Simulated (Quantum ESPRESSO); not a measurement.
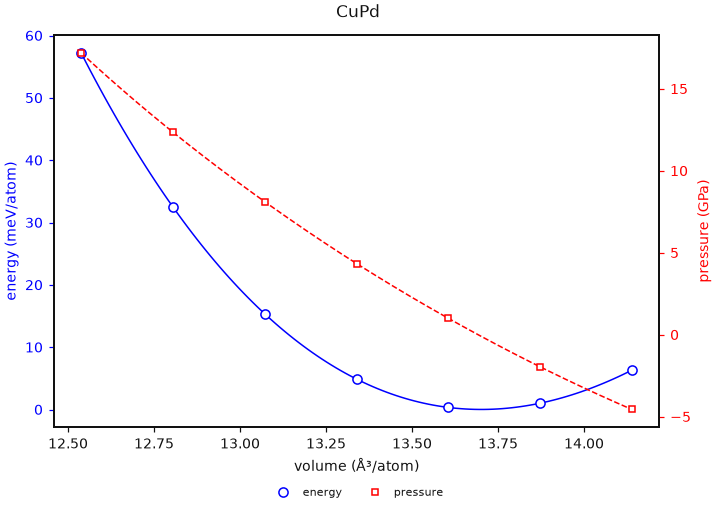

The figure shows the energy and pressure against volume for CuPd, space group Pm-3m (No. 221).

Structure:
```xyz
2
Lattice="2.9880 0.0000 0.0000 0.0000 2.9880 0.0000 0.0000 0.0000 2.9880" Properties=species:S:1:pos:R:3 pbc="T T T"
Pd    1.4940    1.4940    1.4940
Cu    0.0000    0.0000    0.0000
```

How it was computed, with Quantum ESPRESSO 7.5: plane-wave DFT, no spin polarisation; energies at scaled volumes of the given cell, shape and fractions fixed, counted from the fit's minimum, third-order Birch-Murnaghan fit. Level: PBE.

```json
{"setting": "k mesh", "value": "9×9×9"}
{"setting": "occupations", "value": "Fermi–Dirac"}
{"setting": "smearing width", "value": "0.05 eV"}
{"setting": "potentials", "value": "SSSP 1.3 efficiency PBE"}
{"setting": "wave cutoff", "value": "816.3 eV"}
{"setting": "density cutoff", "value": "5987 eV"}
```

Q: Give the fitted equation-of-state parameters.

A: A third-order Birch–Murnaghan fit gives V0 = 13.70 Å³/atom, B0 = 154 GPa and B′ = 5.3.

Q: How does the pressure vary with volume?

A: It falls from 17.18 GPa at volume 12.54 Å³/atom to −4.56 GPa at 14.14 Å³/atom, and changes sign near 13.70 Å³/atom.

Cost: the PBE equation of state behind this (2 atoms in its input) needed 2.7 min on one thread of Arm Neoverse V1. Command: `OMP_NUM_THREADS=1 pw.x -in pw.in > pw.out`. The host was shared with other jobs, which can slow a run.
